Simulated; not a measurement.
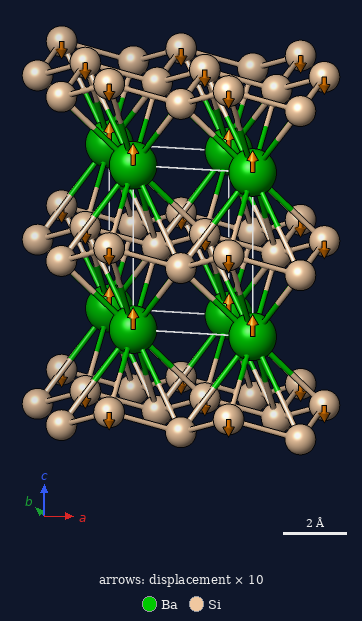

A symmetric starting cell of BaSi$_{2}$. The orange arrows show how the atoms are displaced (without the part that the change of the cell carries along), magnified 10 times. Besides, the cell is strained by −7.2 % along c and +1.8 % across it (volume −3.8 %). A ball-and-stick model of the cell of the calculation, seen slightly off an axis.

Computed with DFT PBE, scalar-relativistic, plane waves, PAW. (plane-wave cutoff 420 eV; k-point mesh 12 × 12 × 8; occupations gaussian; smearing width 0.1 eV; no spin polarisation)

Describe the displacements and the computed response.

Answer. Atoms are displaced by up to 0.07 Å (root mean square over those that move 0.06 Å) relative to the cell: Ba 0.07 Å along +c. No relaxation follows. The starting cell wasn't computed here and needn't be at equilibrium, so pressure and forces aren't due to the change alone. Near-neighbour distances before and after: Ba–Si 3.824 → 3.580 to 3.749 Å, Ba–Si 3.280 → 3.139 to 3.289 Å, Si–Si 2.446 → 2.460 Å. The space group (tolerance 0.01 Å) goes from P-3m1 (No. 164) to P3m1 (No. 156). The pressure is 2.8 GPa (not all of it need come from the change, since the unchanged cell can be under pressure at this level too). The principal stresses (compression positive) are 6.1 GPa along c and 1.1 GPa across it. The largest force is 0.6 eV/Å, on the Ba atom, along −c. The forces mostly point back along the displacements (cosine −0.74).

Timing: the PBE single point behind this (3 atoms in its input) took 16 s of wall time on one thread (processor not recorded). The command was `dft run input.yaml --threads 1 --pin off --max-ram 1331MiB --backend cpu --events-out ev --progress --plain --runs-dir out`. The program was a development build.
